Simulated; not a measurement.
# MnGa$_{4}$: one change and its effect

System: MnGa$_{4}$ (5 atoms in the cell).
Method of run A: DFT r2SCAN, scalar-relativistic, plane waves, PAW, spin-polarised.

The structure derives from a Materials Project entry. Text and figures count atoms from 1; the logs count them from 0 in places.

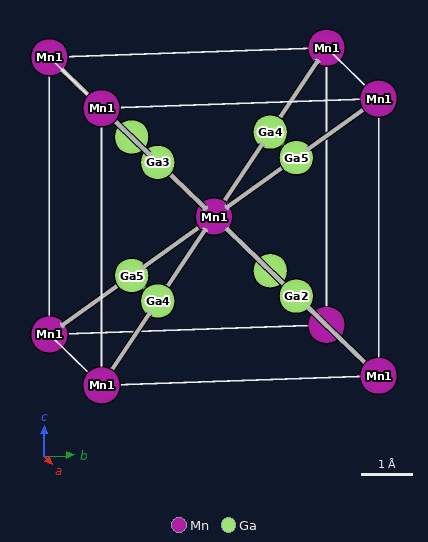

Figure 1. The input geometry (ball-and-stick view of the cell 2 times as large as that of the calculation, set on its symmetry axes, seen slightly off an axis; atoms are numbered from 1 in the order of the input).

**Input, run A**
```yaml
crystal:
  lattice:
    - [-2.7731261215, 2.7731261215, 2.7731261215]
    - [2.7731261215, -2.7731261215, 2.7731261215]
    - [2.7731261215, 2.7731261215, -2.7731261215]
  atoms:
    - { symbol: Mn, position: [0.0, 0.0, 0.0], spin: 1.26 }
    - { symbol: Ga, position: [0.0, 0.0, 0.5] }
    - { symbol: Ga, position: [0.0, 0.5, 0.0] }
    - { symbol: Ga, position: [0.5, 0.0, 0.0] }
    - { symbol: Ga, position: [0.5, 0.5, 0.5] }
basis:
  ecutwfc: 500
kpoints:
  mp_grid: { grid: [14, 14, 14] }
hamiltonian:
  xc: r2scan
scf:
  occupations: { method: gaussian, width: 0.15 }
output:
  forces: true
  stress: true
  eigenvalues: true
  populations: true
  write_density: true
  write_potential: true
  elf: true
  volumetric_format: npy
magnetization:
  spin_polarized: true
```

Command:
```bash
dft run input.yaml --threads 1 --pin off --max-ram 2560MiB --backend cpu --events-out ev --progress --plain --runs-dir out
```

Hardware: 1 thread of Arm Neoverse V1, 24 GiB of memory available, shared host.

**Output, shortened to warnings, some set-up lines, iterations and results (run A)**
```
Basis set: ecut = 500 eV, 2171 PW (Γ), exchange–correlation on 144×144×144 points (64 copies of the dense FFT grid, shifted against one another)
Symmetry: 48 space group operations
k-points: 104 of 2744
Initial density: superposition of atomic densities (chi_scale 0.1, normalization cell)
[...]
SCF iter   1: F=—  HF=-19064.527356 eV  |F-HF|=—  |Δ(HF+E_count)|=         —  Δρ=2.49e-2 (↑2.49e-2 ↓2.44e-2)  dr2=2.52e0  dr2_τ=1.53e-2  dr2_m=3.76e-2  M=0.804 μB ∫|m|=1.385 …
SCF iter   2: F=—  HF=-19064.555695 eV  |F-HF|=—  |Δ(HF+E_count)|=   2.83e-2  Δρ=1.98e-2 (↑1.98e-2 ↓1.84e-2)  dr2=2.60e0  dr2_τ=2.60e-3  dr2_m=1.19e-2  M=0.823 μB ∫|m|=1.469 …
SCF iter   3: F=—  HF=-19064.859503 eV  |F-HF|=—  |Δ(HF+E_count)|=   3.04e-1  Δρ=1.84e-2 (↑1.84e-2 ↓1.73e-2)  dr2=2.45e0  dr2_τ=1.63e-3  dr2_m=4.38e-3  M=0.824 μB ∫|m|=1.484 …
SCF iter   4: F=—  HF=-19065.169115 eV  |F-HF|=—  |Δ(HF+E_count)|=   3.10e-1  Δρ=1.64e-2 (↑1.64e-2 ↓1.15e-2)  dr2=3.32e-1  dr2_τ=6.04e-3  dr2_m=1.19e-1  M=0.833 μB ∫|m|=1.605 …
SCF iter   5: F=—  HF=-19065.263834 eV  |F-HF|=—  |Δ(HF+E_count)|=   9.47e-2  Δρ=1.02e-2 (↑1.02e-2 ↓4.50e-3)  dr2=9.57e-2  dr2_τ=1.26e-3  dr2_m=1.60e-2  M=0.843 μB ∫|m|=1.526 …
[... 11 lines ...]
SCF iter  17: F=—  HF=-19065.639158 eV  |F-HF|=—  |Δ(HF+E_count)|=   5.96e-6  Δρ=1.95e-5 (↑1.53e-5 ↓1.95e-5)  dr2=8.36e-7  dr2_τ=3.04e-9  dr2_m=6.77e-9  M=0.833 μB ∫|m|=1.510 …
SCF iter  18: F=—  HF=-19065.639159 eV  |F-HF|=—  |Δ(HF+E_count)|=   7.41e-7  Δρ=1.63e-5 (↑1.63e-5 ↓1.14e-5)  dr2=6.20e-7  dr2_τ=1.40e-9  dr2_m=5.79e-9  M=0.833 μB ∫|m|=1.510 …
SCF iter  19: F=—  HF=-19065.639159 eV  |F-HF|=—  |Δ(HF+E_count)|=   2.70e-7  Δρ=2.47e-6 (↑1.71e-6 ↓2.47e-6)  dr2=9.18e-9  dr2_τ=5.53e-11  dr2_m=4.64e-10  M=0.833 μB …
SCF iter  20: F=-19065.639159 eV  HF=-19065.639159 eV  |F-HF|=5.37e-8  |Δ(HF+E_count)|=   8.06e-9  Δρ=4.49e-6 (↑4.49e-6 ↓3.72e-6)  dr2=6.99e-8  dr2_τ=1.82e-10  dr2_m=1.55e-10 …
SCF 1 converged in 20 iterations: F = -19065.639159 eV  dr2 = 6.99e-8
this state was not tested for a lower state beside it, because the mixer in use, unlike msr1, does not test its closes by its own steps (another_mixer; see scf.mixing.algorithm and scf.lower_state_search)
SCF converged after 20 iterations
Magnetization: 0.8333 μB (33.9166 up, 33.0834 down)
Absolute magnetization: 1.5020 μB (∫|ρ↑−ρ↓|, with the PAW one-centre terms)
Spin contamination: 0.1546 ħ² per cell (⟨S²⟩ above its minimum at these occupations)
Per-site moments (μB) at R_I (Å): [(1.1218164827269204, 0.9906590385108498), (-0.03290837949339094, 0.9906590385108498), (-0.032908379493390656, 0.9906590385108498), (-0.03290837949339094, 0.9906590385108498), (-0.032908379493391204, 0.9906590385108498)]
Free energy (F): -19065.639159 eV
Harris-Foulkes:  -19065.639159 eV  (|F-HF|=5.37e-8)
Internal energy: -19065.623781 eV  (E = F + TS)
E sigma→0 (E₀):  -19065.631470 eV
Entropy (-TS):   -0.015379 eV (-3.076 meV/atom)
Fermi energy:    10.982020 eV
--- Per-component energies (eV) ---
  E_band       = -421.150809
  E_kinetic    = 772.013962
  E_local      = -9727.375312  (includes V_loc(G=0)·N_el)
  E_nonlocal   = 1938.425054
  E_hartree    = 4485.323708
  E_xc         = -363.101467
  E_vxc        = -405.940741  (∫ρ·V_xc dr)
  E_paw        = -9313.352494  (= ΣΔE_a)
  E_vpaw       = -1993.434697  (= ΣTr[D̂ρ^β])
  E_aug_tail   = -0.000146  (compensation charges beyond the density's cutoff)
  E_vtau       = 24.498859  (kinetic-family band-sum trace: ∫τ·v_τ [+ j·A + Jᵃ·Aᵃ] dr)
  E_ewald      = -6854.661763
  E_core_change = -2.895323  (= ΣΔE_core)
  E_smearing   = -0.015379  (= −TS)
  E_closure    = 0.000000  (closes the sum)
  Σ components = -19065.639159   (vs F -19065.639159, Δ=0.00e0)
--- Forces (eV/Å), atoms counted from 1 ---
  atom   1  Mn    -0.00000000     0.00000000    -0.00000000
  atom   2  Ga     0.00000000    -0.00000000    -0.00000000
  atom   3  Ga     0.00000000    -0.00000000     0.00000000
  atom   4  Ga     0.00000000    -0.00000000     0.00000000
  atom   5  Ga     0.00000000     0.00000000     0.00000000
  max |Σ_I F_I| component: 3.08e-29 eV/Å
--- Stress (GPa, compression-positive) ---
       -0.043039      -0.000000      -0.000000
       -0.000000      -0.043039       0.000000
       -0.000000       0.000000      -0.043039
  P = ⅓ Tr σ = -0.0430 GPa (-0.430 kbar)
--- Löwdin populations: 5 sites ---
  site symbol       q [e]    m [muB]
     0     Mn     14.5275     1.1899
     1     Ga     13.0840    -0.0852
     2     Ga     13.0840    -0.0852
     3     Ga     13.0840    -0.0852
     4     Ga     13.0840    -0.0852
  spilling = 0.002034 (of n_electrons = 67.000000)
```

The input of run B differs as follows (lines with − go, lines with + come):
```diff
-  mp_grid: { grid: [14, 14, 14] }
+  mp_grid: { grid: [12, 12, 12] }
```

How does run B compare with run A?

The free energy of run B is 0.06 meV per atom higher, which measures how much it depends on this numerical setting. The SCF takes 21 iterations against 20. The irreducible k-points go from 104 to 72. On the same kind of shared host run B took about 0.7 times as long.

**Output, shortened to warnings, some set-up lines, iterations and results (run B)**
```
Basis set: ecut = 500 eV, 2171 PW (Γ), exchange–correlation on 144×144×144 points (64 copies of the dense FFT grid, shifted against one another)
Symmetry: 48 space group operations
k-points: 72 of 1728
Initial density: superposition of atomic densities (chi_scale 0.1, normalization cell)
[...]
SCF iter   1: F=—  HF=-19064.529998 eV  |F-HF|=—  |Δ(HF+E_count)|=         —  Δρ=2.49e-2 (↑2.49e-2 ↓2.44e-2)  dr2=2.52e0  dr2_τ=1.53e-2  dr2_m=3.79e-2  M=0.797 μB ∫|m|=1.386 …
SCF iter   2: F=—  HF=-19064.552406 eV  |F-HF|=—  |Δ(HF+E_count)|=   2.24e-2  Δρ=1.98e-2 (↑1.98e-2 ↓1.84e-2)  dr2=2.60e0  dr2_τ=2.61e-3  dr2_m=1.21e-2  M=0.823 μB ∫|m|=1.466 …
SCF iter   3: F=—  HF=-19064.858878 eV  |F-HF|=—  |Δ(HF+E_count)|=   3.06e-1  Δρ=1.84e-2 (↑1.84e-2 ↓1.73e-2)  dr2=2.44e0  dr2_τ=1.63e-3  dr2_m=4.39e-3  M=0.825 μB ∫|m|=1.482 …
SCF iter   4: F=—  HF=-19065.180740 eV  |F-HF|=—  |Δ(HF+E_count)|=   3.22e-1  Δρ=1.64e-2 (↑1.64e-2 ↓1.16e-2)  dr2=3.43e-1  dr2_τ=6.07e-3  dr2_m=1.20e-1  M=0.830 μB ∫|m|=1.607 …
SCF iter   5: F=—  HF=-19065.260973 eV  |F-HF|=—  |Δ(HF+E_count)|=   8.02e-2  Δρ=1.09e-2 (↑1.09e-2 ↓4.60e-3)  dr2=9.61e-2  dr2_τ=1.39e-3  dr2_m=2.20e-2  M=0.841 μB ∫|m|=1.535 …
[... 12 lines ...]
SCF iter  18: F=—  HF=-19065.638881 eV  |F-HF|=—  |Δ(HF+E_count)|=   1.04e-6  Δρ=1.07e-5 (↑1.07e-5 ↓8.16e-6)  dr2=2.84e-7  dr2_τ=6.49e-10  dr2_m=1.66e-9  M=0.820 μB …
SCF iter  19: F=—  HF=-19065.638881 eV  |F-HF|=—  |Δ(HF+E_count)|=   1.91e-7  Δρ=3.28e-6 (↑2.49e-6 ↓3.28e-6)  dr2=3.16e-8  dr2_τ=8.21e-11  dr2_m=3.17e-10  M=0.820 μB …
SCF iter  20: F=—  HF=-19065.638881 eV  |F-HF|=—  |Δ(HF+E_count)|=   3.10e-8  Δρ=1.67e-6 (↑1.43e-6 ↓1.67e-6)  dr2=6.34e-9  dr2_τ=2.18e-11  dr2_m=3.27e-11  M=0.820 μB …
SCF iter  21: F=-19065.638881 eV  HF=-19065.638881 eV  |F-HF|=2.36e-10  |Δ(HF+E_count)|=   2.81e-8  Δρ=6.04e-7 (↑6.04e-7 ↓4.74e-7)  dr2=4.88e-10  dr2_τ=8.40e-12  …
SCF 1 converged in 21 iterations: F = -19065.638881 eV  dr2 = 4.88e-10
this state was not tested for a lower state beside it, because the mixer in use, unlike msr1, does not test its closes by its own steps (another_mixer; see scf.mixing.algorithm and scf.lower_state_search)
SCF converged after 21 iterations
Magnetization: 0.8197 μB (33.9098 up, 33.0902 down)
Absolute magnetization: 1.4933 μB (∫|ρ↑−ρ↓|, with the PAW one-centre terms)
Spin contamination: 0.1519 ħ² per cell (⟨S²⟩ above its minimum at these occupations)
Per-site moments (μB) at R_I (Å): [(1.1120648647775169, 0.9906590385108498), (-0.033098183952600065, 0.9906590385108498), (-0.03309818395260047, 0.9906590385108498), (-0.03309818395260017, 0.9906590385108498), (-0.033098183952600634, 0.9906590385108498)]
Free energy (F): -19065.638881 eV
Harris-Foulkes:  -19065.638881 eV  (|F-HF|=2.36e-10)
Internal energy: -19065.624092 eV  (E = F + TS)
E sigma→0 (E₀):  -19065.631487 eV
Entropy (-TS):   -0.014789 eV (-2.958 meV/atom)
Fermi energy:    10.988348 eV
--- Per-component energies (eV) ---
  E_band       = -421.152253
  E_kinetic    = 772.020143
  E_local      = -9727.390545  (includes V_loc(G=0)·N_el)
  E_nonlocal   = 1938.414447
  E_hartree    = 4485.341701
  E_xc         = -363.098718
  E_vxc        = -405.938137  (∫ρ·V_xc dr)
  E_paw        = -9313.353888  (= ΣΔE_a)
  E_vpaw       = -1993.440820  (= ΣTr[D̂ρ^β])
  E_aug_tail   = -0.000146  (compensation charges beyond the density's cutoff)
  E_vtau       = 24.498962  (kinetic-family band-sum trace: ∫τ·v_τ [+ j·A + Jᵃ·Aᵃ] dr)
  E_ewald      = -6854.661763
  E_core_change = -2.895323  (= ΣΔE_core)
  E_smearing   = -0.014789  (= −TS)
  E_closure    = 0.000000  (closes the sum)
  Σ components = -19065.638881   (vs F -19065.638881, Δ=0.00e0)
--- Forces (eV/Å), atoms counted from 1 ---
  atom   1  Mn    -0.00000000     0.00000000     0.00000000
  atom   2  Ga     0.00000000    -0.00000000     0.00000000
  atom   3  Ga     0.00000000    -0.00000000     0.00000000
  atom   4  Ga     0.00000000    -0.00000000     0.00000000
  atom   5  Ga     0.00000000     0.00000000     0.00000000
  max |Σ_I F_I| component: 1.79e-29 eV/Å
--- Stress (GPa, compression-positive) ---
       -0.071383       0.000000      -0.000000
       -0.000000      -0.071383       0.000000
       -0.000000      -0.000000      -0.071383
  P = ⅓ Tr σ = -0.0714 GPa (-0.714 kbar)
--- Löwdin populations: 5 sites ---
  site symbol       q [e]    m [muB]
     0     Mn     14.5286     1.1799
     1     Ga     13.0838    -0.0861
     2     Ga     13.0838    -0.0861
     3     Ga     13.0838    -0.0861
     4     Ga     13.0838    -0.0861
  spilling = 0.002034 (of n_electrons = 67.000000)
```

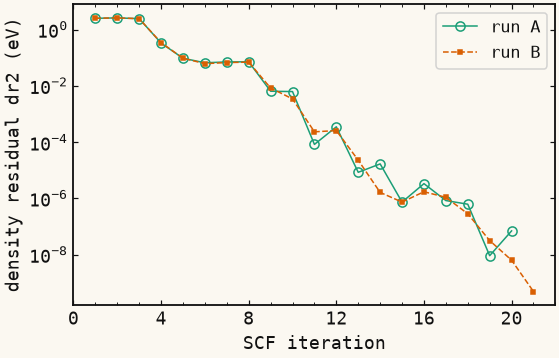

Figure 2. Convergence of the two runs: density residual dr2 against the SCF iteration. Run A takes 20 iterations in all, and run B takes 21.

**The two runs side by side**

| quantity | run A | run B |
| --- | --- | --- |
| outcome | converged | converged |
| free energy per atom (eV) | −3813.1278 | −3813.1278 |
| energy per atom, smearing taken to zero (eV) | −3813.1263 | −3813.1263 |
| gap on the mesh (eV) | 0.00 | 0.00 |
| net moment of the cell (μB) | 0.83 | 0.82 |
| absolute moment of the cell (μB) | 1.50 | 1.49 |
| pressure (GPa) | −0.04 | −0.07 |
| largest force (eV/Å) | 0.000 | 0.000 |
| SCF iterations | 20 | 21 |
| irreducible k-points | 104 | 72 |
| plane waves at Γ | 2171 | 2171 |
| wall time (shared host) | 4 min | 2.8 min |

For both runs: The electronic state found may not be the lowest one. Warnings: no lower state was ruled out.
